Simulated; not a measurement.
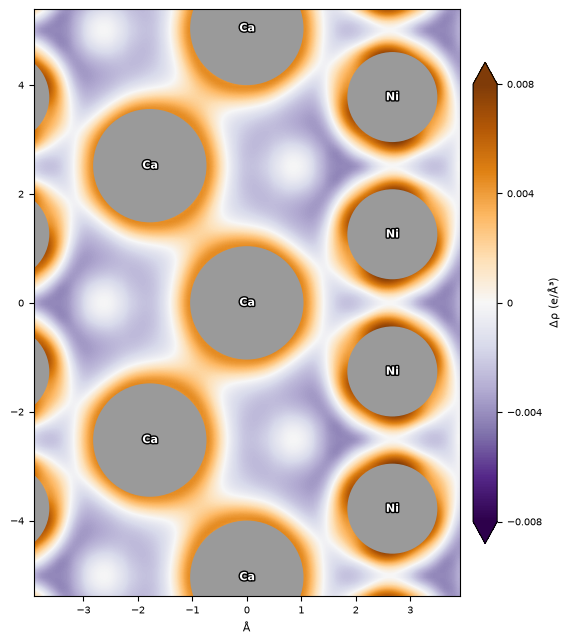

CaNi2: difference of two self-consistent densities at the same geometry, ρ(LDA) − ρ(PBE), on the (011) plane of the conventional cell. Grey discs cover the cores, where the PAW densities can't be compared. Cores are masked to 1.0 Å (Ca) and 0.8 Å (Ni).

Space group Fd-3m; spin-polarised. The cell comes from a database of computed structures, not from a measurement.

Both runs: unnamed code, scalar-relativistic, plane waves and PAW, same cutoff, k-points and PAW files (made with PBE).

Q: What differs between the two levels of theory?

A: Against PBE, and outside the masked cores, the largest gain lies at the edge of the masked core of Ni, and the largest loss, 0.004 e/Å³, lies 1.5 Å from a nickel nucleus. Bader charges are Ca +1.19 and Ni −0.59 e with PBE and Ca +1.15 and Ni −0.58 e with LDA. Among metals such charges hang on how the charge between the atoms is shared out. At this volume the pressure is 3 GPa with PBE and −7 GPa with LDA. The integrated |spin density| goes from 0.4 to 0.0 μB in the cell of the calculation, and part of the map comes from this change.

Run times: 2.2 min (LDA) and 57 s (base cell), on 2 threads of Arm Neoverse N1, on a shared host.
